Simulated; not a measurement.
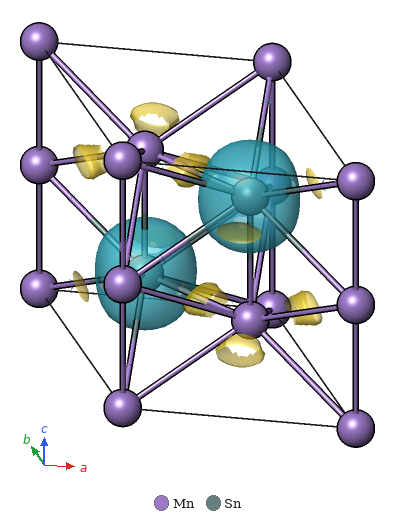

The picture shows: Mn2Sn. Density of the crystal less the sum of free-atom densities: yellow surfaces at +0.03 and cyan ones at −0.03 e/Å³, in the conventional cell seen at an oblique angle (the regions close to the nuclei are left out). Cores are masked to 0.9 Å (Mn) and 0.9 Å (Sn).

Space group P6_3/mmc; spin-polarised. Net moment 11.8 μB in the 6-atom cell of the calculation; other magnetic orders weren't tried. Another magnetic order may lie lower.

Computed with DFT PBEsol, scalar-relativistic, plane waves, PAW.

Core electrons are frozen (PAW), so the fields are smoothed inside the atomic spheres.

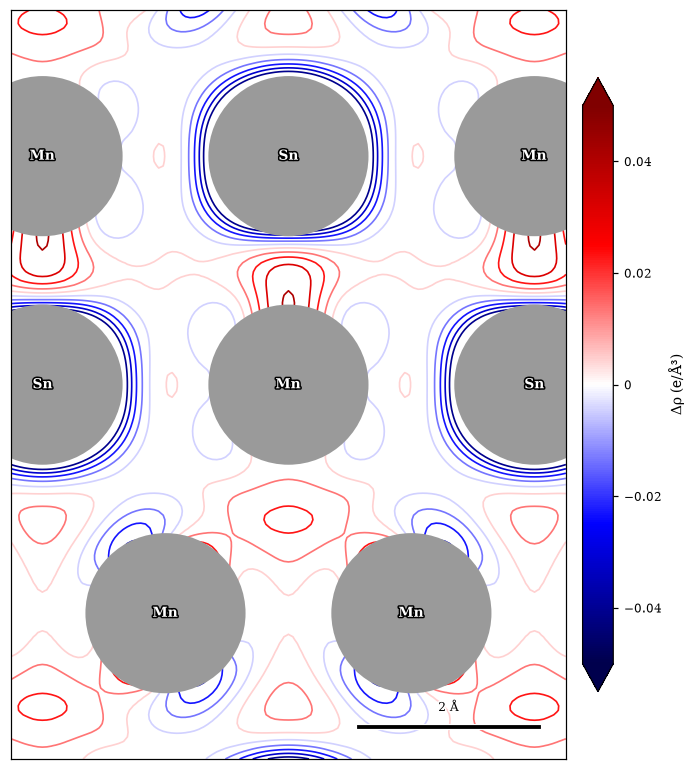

The same field as a map on the (110) plane of the conventional cell, with grey discs over the atomic cores.

> Where does charge go when the atoms form this crystal?

Mn–Sn (2.54 Å): Δρ is +0.04 e/Å³ at the midpoint.
Mn–Mn (2.73 Å): Δρ is about zero at the midpoint.
Over the whole cell, outside the masked cores, the largest gain lies at the edge of the masked core of Mn, and the largest loss lies at the edge of the masked core of Sn.
In all about 0.12 e an atom is rearranged against the free atoms.
Bader charges: Mn +0.05 to +0.23 and Sn −0.28 e. Among metals such charges hang on how the charge between the atoms is shared out.

> Does the calculation give a gap?

It is metallic at this level of theory.

Caution: this solution isn't shown to be the electronic ground state.

Run time: 69 s on 2 threads of Arm Neoverse V2, on a shared host, peak memory 0.8 GiB.
